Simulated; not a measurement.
## Al: geometry relaxation (part 2 of 2)

The same run, continued: Al (slab, 9 atoms in the cell); DFT PBE, scalar-relativistic, plane waves, PAW, PAW set soft_1, no spin polarisation; cutoff 420 eV, 10×3×1 k-mesh, Gaussian smearing of 0.1 eV. The structure derives from a Materials Project entry. The input holds or restrains some coordinates.

Geometry of the input (Å; fractional positions):
```
2.8535  0.0000  0.0000
-1.4268  9.7015  0.0000
0.0000  0.0000  18.7794
Al 0.5324  0.0649  0.3727
Al 0.6710  0.3419  0.4258
Al 0.2987  0.5973  0.4364
Al 0.9264  0.8527  0.4470
Al 0.0649  0.1298  0.5000
Al 0.2034  0.4068  0.5530
Al 0.8311  0.6622  0.5636
Al 0.4588  0.9176  0.5742
Al 0.5973  0.1947  0.6273
```

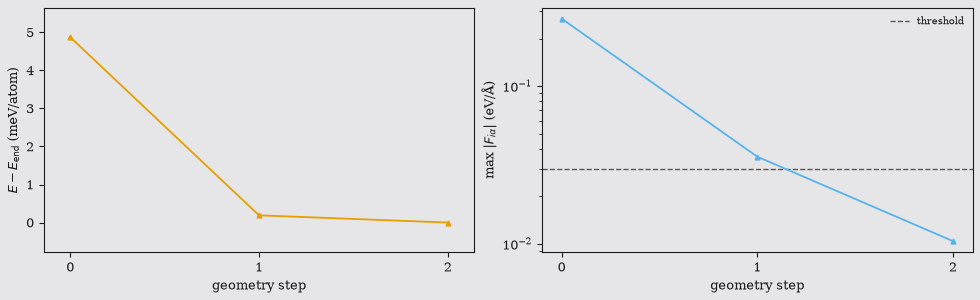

*Progress of the restrained relaxation, step by step (the first geometry is step 0 here and step 1 in the log).*

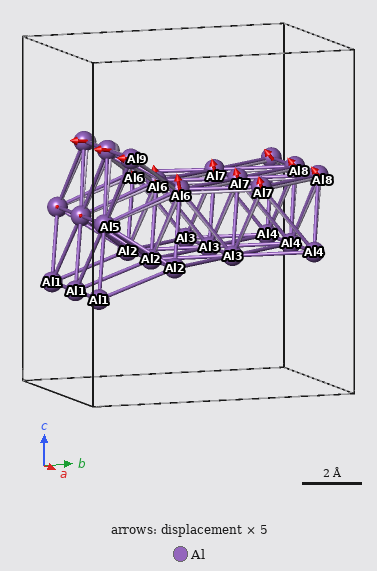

*Start (faint) and end (solid) with the displacements as red arrows, magnified 5 times (ball-and-stick view of the 3 × 1 repeat of the cell, with the vacuum cut short, seen slightly off an axis).*

Al6 moves most: 0.14 Å. The cell doesn't change. Distances before and after: Al3–Al6 2.866 → 2.989 Å, Al2–Al6 2.854 → 2.968 Å, Al4–Al7 2.866 → 2.955 Å, Al8–Al9 2.866 → 2.782 Å. After 2 geometry steps the energy has fallen by 4.9 meV per atom. Largest force component left free by the constraints: 0.27 eV/Å at the start, 0.01 eV/Å at the end. (Atoms are counted from 1 in the order of the input.)

```
SCF converged after 5 iterations
Free energy (F): -4834.434867 eV
Harris-Foulkes:  -4834.434867 eV  (|F-HF|=6.10e-10)
Internal energy: -4834.411865 eV  (E = F + TS)
E sigma→0 (E₀):  -4834.423366 eV
Entropy (-TS):   -0.023001 eV (-2.556 meV/atom)
Fermi energy:    -0.607405 eV
Dipole field:    D = 0.000577 V/Å  (p = 0.001659 e·Å, saw-weighted, corrected)
Work function:   Φ+ = 4.1556 eV   Φ− = 4.1665 eV
Levels:          The Fermi level and band energies are counted from a zero that moves with the ramp; work functions are not
--- Per-component energies (eV) ---
  E_band       = -123.224547
  E_kinetic    = 184.812119
  E_local      = -3592.359391  (includes V_loc(G=0)·N_el)
  E_nonlocal   = 91.316197
  E_hartree    = 1736.295608
  E_xc         = -328.832506
  E_vxc        = -248.535604  (∫ρ·V_xc dr)
  E_paw        = -4224.020486  (= ΣΔE_a)
  E_vpaw       = -31.051092  (= ΣTr[D̂ρ^β])
  E_aug_tail   = -0.000017  (compensation charges beyond the density's cutoff)
  E_efield     = 0.000000  (sawtooth field / dipole correction)
  E_vefield    = -0.000574  (∫n·V_field dr)
  E_ewald      = 1298.376610
  E_smearing   = -0.023001  (= −TS)
  E_closure    = -0.000000  (closes the sum)
  Σ components = -4834.434867   (vs F -4834.434867, Δ=0.00e0)
--- Forces (eV/Å), atoms counted from 1 ---
  atom   1  Al    -0.00705587     0.15568501     0.03440535
  atom   2  Al     0.00425886     0.03474688     0.06220690
  atom   3  Al     0.00036375    -0.07210301     0.02940250
  atom   4  Al     0.00468008    -0.10152726    -0.11863423
  atom   5  Al     0.00121040     0.01015464    -0.00122051
  atom   6  Al     0.00089565    -0.01040712    -0.00114450
  atom   7  Al    -0.00336758    -0.00924190    -0.00371034
  atom   8  Al    -0.00273366    -0.00093992    -0.00106318
  atom   9  Al     0.00174349    -0.00638773    -0.00029310
  max |Σ_I F_I| component: 5.11e-5 eV/Å
--- Band table (eV; the first three rows and the last of 16) ---
  k-point 0: bands = ["-10.6687", "-9.1292", "-9.0303", "-8.3846", "-6.5739", "-6.5461", "-5.1294", "-4.5422", "-4.4524", "-2.9512", "-2.5703", "-2.2655", "-2.0989", "-1.7279", "0.2908", "1.2501", "1.3638", "1.8831", "1.9070", "2.8566", "2.9406", "3.1600", "3.3982"]
  k-point 1: bands = ["-10.5180", "-9.9092", "-8.3257", "-7.8939", "-7.2510", "-6.3677", "-5.5159", "-4.9838", "-3.8477", "-3.3336", "-2.4618", "-2.1438", "-1.5532", "-0.3958", "-0.0123", "0.1024", "0.7247", "1.3007", "2.2033", "2.6694", "2.9866", "3.3825", "3.5399"]
  k-point 2: bands = ["-10.4844", "-9.0561", "-8.7384", "-8.2029", "-6.5153", "-6.2418", "-4.9615", "-4.5982", "-4.0374", "-2.8091", "-2.3680", "-2.2148", "-1.9169", "-1.4403", "0.4458", "1.3509", "1.5397", "1.9589", "2.2155", "2.6057", "3.2198", "3.3359", "3.5659"]
  k-point 15: bands = ["-6.2142", "-6.0099", "-5.6176", "-4.9133", "-4.4314", "-3.9973", "-3.9068", "-3.2774", "-2.9750", "-2.7443", "-2.0298", "-1.8452", "-0.9570", "-0.8501", "-0.6283", "-0.3854", "0.1622", "0.3604", "0.9016", "1.2409", "1.6544", "1.7388", "1.8516"]
--- Relaxed structure (3 steps of the walk, 3 accepted, 0 SCFs on fresh bases) ---
  F+E_penalty+E_count = -4834.43486657 eV   max|allowed force component| = 1.041e-2 eV/Å
  atoms:
    - { symbol: Al, position: [0.5324432081500001, 0.0648864163, 0.37274801650000006] }
    - { symbol: Al, position: [0.67096121155, 0.34192242310000004, 0.42576967630000007] }
    - { symbol: Al, position: [0.2986648122000001, 0.5973296244000001, 0.43637400820000005] }
    - { symbol: Al, position: [0.9263684129, 0.8527368258000001, 0.44697834020000005] }
    - { symbol: Al, position: [0.06395441857794411, 0.12771091693883965, 0.5005544850849571] }
    - { symbol: Al, position: [0.19958352019229206, 0.40422312936087906, 0.5603607913705225] }
    - { symbol: Al, position: [0.8288001074519844, 0.6596656513762001, 0.5687042753222784] }
    - { symbol: Al, position: [0.4526153831497633, 0.9110819251988248, 0.5783446026933464] }
    - { symbol: Al, position: [0.5924854485704408, 0.18140720037396738, 0.6278338803324454] }
```

## Trajectory as extended XYZ (Å, eV, eV/Å), 3 frames, from step=1 to step=3
```
9
Lattice="2.8535 0.0000 0.0000 -1.4268 9.7015 0.0000 0.0000 0.0000 18.7794" Properties=species:S:1:pos:R:3:forces:R:3 step=1 energy=-4834.39101
Al    1.4268    0.6295    7.0000   -0.0093   0.1628   0.0573
Al    1.4268    3.3172    7.9957    0.0090   0.0165  -0.1764
Al    0.0000    5.7950    8.1949   -0.0102  -0.0474  -0.2210
Al    1.4268    8.2728    8.3940    0.0159  -0.0659  -0.2672
Al    0.0000    1.2590    9.3897    0.0000   0.0001  -0.0001
Al    0.0000    3.9466   10.3854   -0.0159   0.0657   0.2673
Al    1.4268    6.4245   10.5846    0.0102   0.0476   0.2210
Al    0.0000    8.9023   10.7837   -0.0090  -0.0167   0.1763
Al    1.4268    1.8885   11.7794    0.0093  -0.1627  -0.0573
9
Lattice="2.8535 0.0000 0.0000 -1.4268 9.7015 0.0000 0.0000 0.0000 18.7794" Properties=species:S:1:pos:R:3:forces:R:3 step=2 energy=-4834.43315
Al    1.4268    0.6295    7.0000   -0.0081   0.1575   0.0556
Al    1.4268    3.3172    7.9957    0.0039   0.0269   0.0496
Al    0.0000    5.7950    8.1949    0.0023  -0.0596   0.0353
Al    1.4268    8.2728    8.3940    0.0070  -0.0945  -0.1054
Al   -0.0002    1.2389    9.4072    0.0016   0.0357  -0.0188
Al   -0.0060    3.9397   10.5060    0.0001  -0.0196   0.0353
Al    1.4292    6.4223   10.6915   -0.0063  -0.0216  -0.0273
Al   -0.0039    8.8631   10.8649   -0.0044  -0.0315   0.0004
Al    1.4299    1.7832   11.7999    0.0040   0.0068  -0.0245
9
Lattice="2.8535 0.0000 0.0000 -1.4268 9.7015 0.0000 0.0000 0.0000 18.7794" Properties=species:S:1:pos:R:3:forces:R:3 step=3 energy=-4834.43487
Al    1.4268    0.6295    7.0000   -0.0071   0.1557   0.0344
Al    1.4268    3.3172    7.9957    0.0043   0.0347   0.0622
Al    0.0000    5.7950    8.1949    0.0004  -0.0721   0.0294
Al    1.4268    8.2728    8.3940    0.0047  -0.1015  -0.1186
Al    0.0003    1.2390    9.4001    0.0012   0.0102  -0.0012
Al   -0.0072    3.9216   10.5233    0.0009  -0.0104  -0.0011
Al    1.4238    6.3997   10.6799   -0.0034  -0.0092  -0.0037
Al   -0.0083    8.8388   10.8610   -0.0027  -0.0009  -0.0011
Al    1.4319    1.7599   11.7904    0.0017  -0.0064  -0.0003
```

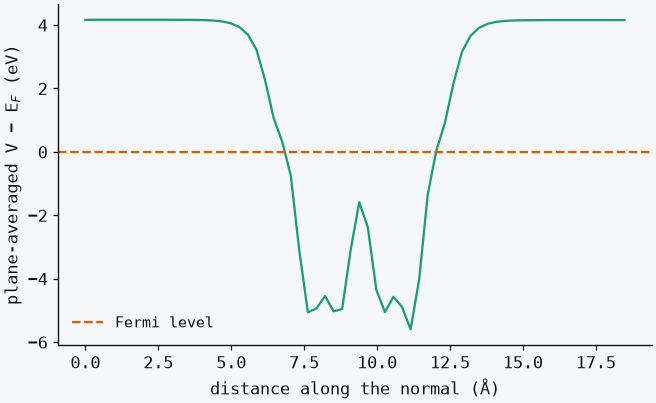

*Plane average of the electrostatic potential energy of an electron across the cell, from the Fermi level.*

The vacuum level lies 4.16 eV above the Fermi level.

## Key numbers

```json
{"quantity": "outcome", "value": "converged under the restraints of the input"}
{"quantity": "electrons treated", "value": "27"}
{"quantity": "free energy", "value": "−4834.4349 eV"}
{"quantity": "work function, top face", "value": "4.16 eV"}
{"quantity": "work function, bottom face", "value": "4.17 eV"}
{"quantity": "Fermi energy", "value": "−0.607 eV"}
{"quantity": "gap on the k-point mesh", "value": "none (metallic)"}
{"quantity": "final volume", "value": "519.88 Å³"}
{"quantity": "work function (upper face)", "value": "4.16 eV"}
{"quantity": "largest force (length of the vector) at the end, held atoms and coordinates included", "value": "0.160 eV/Å"}
{"quantity": "hardware", "value": "1 thread of Arm Neoverse V1, 24 GiB of memory available, shared host"}
{"quantity": "wall time", "value": "72 s"}
{"quantity": "peak memory", "value": "0.56 GiB"}
```

## Remarks

The program warns: the k-point mesh lowers the symmetry that the run can use.
